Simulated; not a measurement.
A series of calculations on HgPt

Part 1: Relaxation

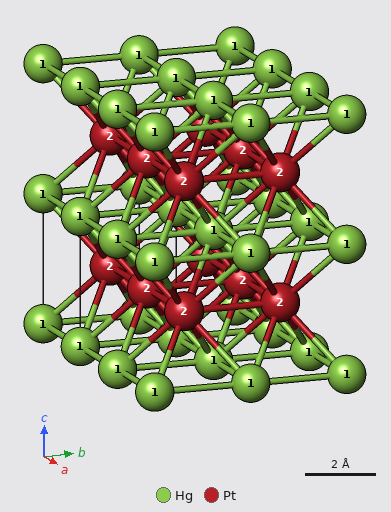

Starting structure of crystalline HgPt (set up in P4/mmm). The picture is a ball-and-stick view of the cell of the calculation, repeated 3 × 2 × 2 with one cell outlined, seen slightly off an axis.

Case: relaxed at 3 GPa.

These are results of DFT PBEsol, scalar-relativistic, plane waves, PAW, not measurements.

The input:
```yaml
crystal:
  lattice:
    - [2.9491087245, 0.0, 0.0]
    - [0.0, 2.9491087245, 0.0]
    - [0.0, 0.0, 3.8353921793]
  atoms:
    - { symbol: Hg, position: [0.0, 0.0, 0.0] }
    - { symbol: Pt, position: [0.5, 0.5, 0.5] }
basis:
  ecutwfc: 420
kpoints:
  mp_grid: { grid: [14, 14, 12] }
hamiltonian:
  xc: pbesol
scf:
  occupations: { method: gaussian, width: 0.1 }
output:
  forces: true
  stress: true
  eigenvalues: true
relax:
  adjacent_minimum: "off"
  f_tol: 0.008
  max_steps: 50
  cell: { stress_tol: 0.08, p_target: 3.0 }
```

> What does the optimiser find from here?

No atom moves by more than 0.005 Å relative to the cell. Cell: a = b 2.949 → 2.961 Å (+0.4 %), c 3.835 → 3.852 Å (+0.4 %). Volume +1.2 %. Some distances before and after: Hg1–Hg1 2.949 → 2.961 Å, Pt2–Pt2 2.949 → 2.961 Å, Hg1–Pt2 2.833 → 2.845 Å. The space group stays P4/mmm (No. 123). Over 2 accepted moves (4 points after the start) the energy falls by 10.8 meV per cell of the calculation. With the target pressure of 3 GPa, the enthalpy E + pV changes by −3.1 meV per cell of the calculation. All forces vanish by symmetry, so only the cell relaxes. The pressure goes from 5.45 to 3.00 GPa. The line search rejected the trial step at point 1 of the run, counted from 0. At 1 point the geometry stayed and the basis and grid were re-selected for the new cell (energy shift of 0.1 meV per cell of the calculation at most each time). The run took of the order of 25 core-seconds on a shared host.

Part 2: Relaxation

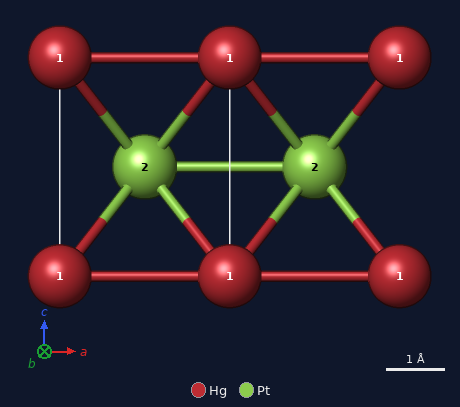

This is the input geometry for a relaxation of a crystal of HgPt (set up in P4/mmm). The picture is a ball-and-stick view of the cell of the calculation, repeated 2 × 1 × 1 with one cell outlined, seen along the b axis.

Theory: DFT PBEsol, scalar-relativistic, plane waves, PAW.

The input:
```yaml
crystal:
  lattice:
    - [2.971, 0.0, 0.0]
    - [0.0, 2.971, 0.0]
    - [0.0, 0.0, 3.825]
  atoms:
    - { symbol: Hg, position: [0.0, 0.0, 0.0] }
    - { symbol: Pt, position: [0.5, 0.5, 0.5] }
basis:
  ecutwfc: 420
kpoints:
  mp_grid: { grid: [14, 14, 12] }
hamiltonian:
  xc: pbesol
scf:
  occupations: { method: gaussian, width: 0.1 }
output:
  forces: true
  stress: true
  eigenvalues: true
relax:
  adjacent_minimum: "off"
  f_tol: 0.005
  max_steps: 80
  cell: { stress_tol: 0.05 }
```

Q: What does the optimiser find from here?

A: No atom moves by more than 0.005 Å relative to the cell. The drawn cell changes as follows: a = b 2.971 → 2.977 Å (+0.2 %), c 3.825 → 3.872 Å (+1.2 %); the volume changes by +1.6 %. Near-neighbour distances that change, for instance: Hg1–Pt2 2.841 → 2.860 Å, Hg1–Hg1 2.971 → 2.977 Å, Pt2–Pt2 2.971 → 2.977 Å. The space group stays P4/mmm (No. 123). The energy falls by 2.8 meV per atom in 3 accepted moves (5 points after the start). All forces vanish by symmetry, so only the cell relaxes. The pressure goes from 3.04 to 0.00 GPa. The line search rejected the trial step at point 1 of the run, counted from 0. The SCF was repeated once at an unchanged geometry on a basis and grid sized afresh for the cell, which shifted the energy by 0.1 meV per atom at most.

Step by step:

```
step  E − E(0), meV/atom  pressure, GPa  volume, Å³/atom                      note
   0                0.00           3.04           16.881                          
   1                8.24          -5.51           17.757                  rejected
   2               -2.65          -0.26           17.184                          
   3               -2.71          -0.04           17.162                          
   4               -2.72           0.00           17.158                          
   5               -2.81           0.00           17.158  same geometry, new basis
```

After the run, drawn alike:

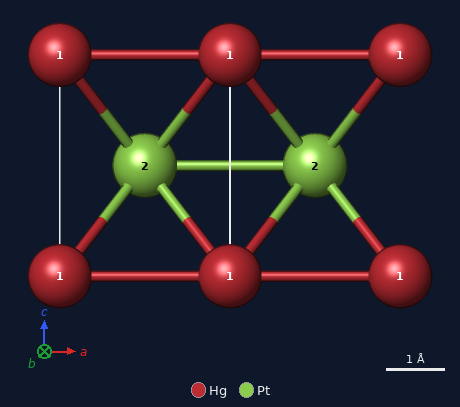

Part 3: Series

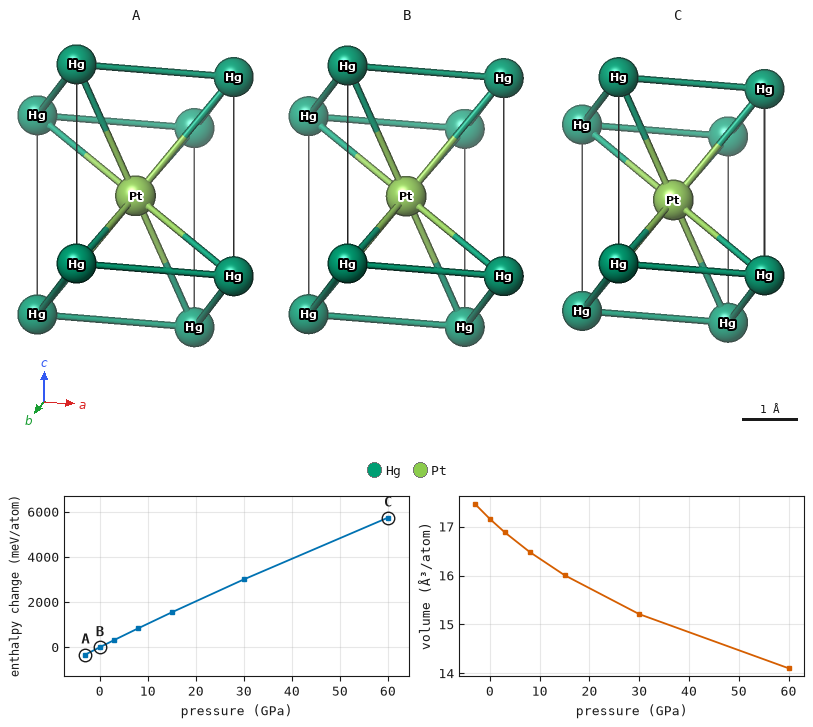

Members of a series of calculations on crystalline HgPt (set up in P4/mmm), marked on the first curve. A ball-and-stick model of the cell of the calculation, seen from a free direction.

Method: DFT PBEsol, scalar-relativistic, plane waves, PAW. Settings: plane-wave cutoff 420 eV; occupations gaussian; smearing width 0.1 eV; no spin polarisation. The k-mesh is chosen for each cell (14×14×12, 16×16×12).

> How does the crystal respond to pressure?

The structure is relaxed at several pressures. A (pressure −3.0 GPa): enthalpy change −324 meV/atom, volume 17.47 Å³ per atom. B (pressure 0.0 GPa): enthalpy change 0.0 meV/atom, volume 17.16 Å³ per atom. C (pressure 60.0 GPa): enthalpy change 5745 meV/atom, volume 14.10 Å³ per atom. The rest compares A with C. The drawn cell changes as follows: a = b 2.995 → 2.783 Å (−7.1 %), c 3.895 → 3.643 Å (−6.4 %); the volume changes by −19.2 %. Among the bonded contacts that change: Hg–Hg 2.995 → 2.783 Å, Pt–Pt 2.995 → 2.783 Å, Hg–Pt 2.877 → 2.681 Å.
